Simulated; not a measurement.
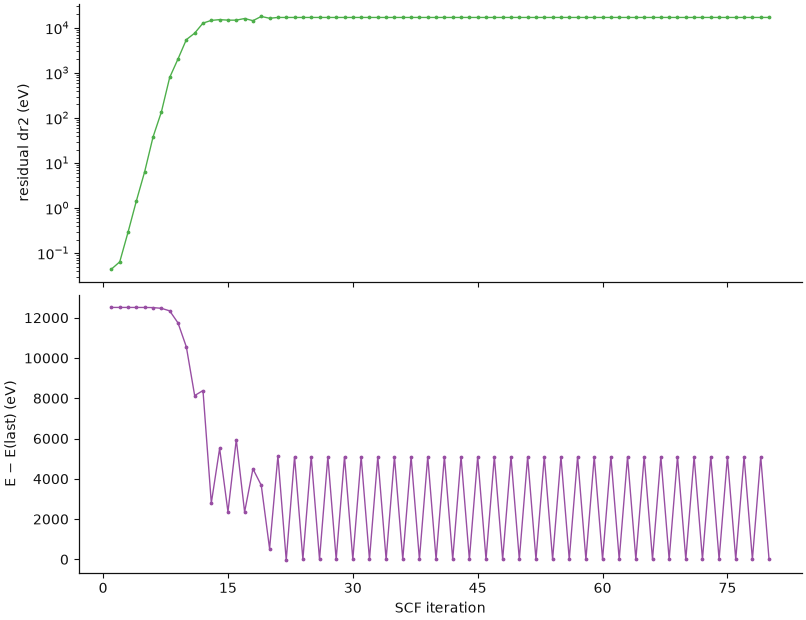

Figure. SCF iterations of a calculation: density residual dr2, Harris–Foulkes energy less its last value. The run: K₂Sn₂O₃ (R-3m, 7 atoms in the cell), by DFT, r2SCAN, PAW, plane waves, scalar-relativistic; cutoff 500 eV, 4×4×4 k-mesh, Fermi–Dirac smearing of 0.05 eV. The starting density is a sum of atomic densities corrected by a trained network.

It did not converge: it stopped after 80 iterations. The residual first climbs from 0.04. In the end the energy jumps back and forth between two values on alternate steps while the residual stays near 1.7 × 10⁴, so the iteration is locked in a two-step cycle. The residual starts near 0.04 and ends near 2 × 10⁴ eV. Plain linear mixing keeps no history, and a step this large overcorrects the density each time, so the error isn't damped. This run used: linear mixing, beta 0.9, no preconditioner. The same cell with default SCF settings converged in 7 iterations.

Of two timed runs behind this (inputs of 7 atoms; 1 unconverged or failed), the shorter lasted 3.9 s of wall time and the longer 2.3 min, on 2 threads of Intel Xeon 6975P-C (Granite Rapids). The hosts were shared, and the program was a development build.
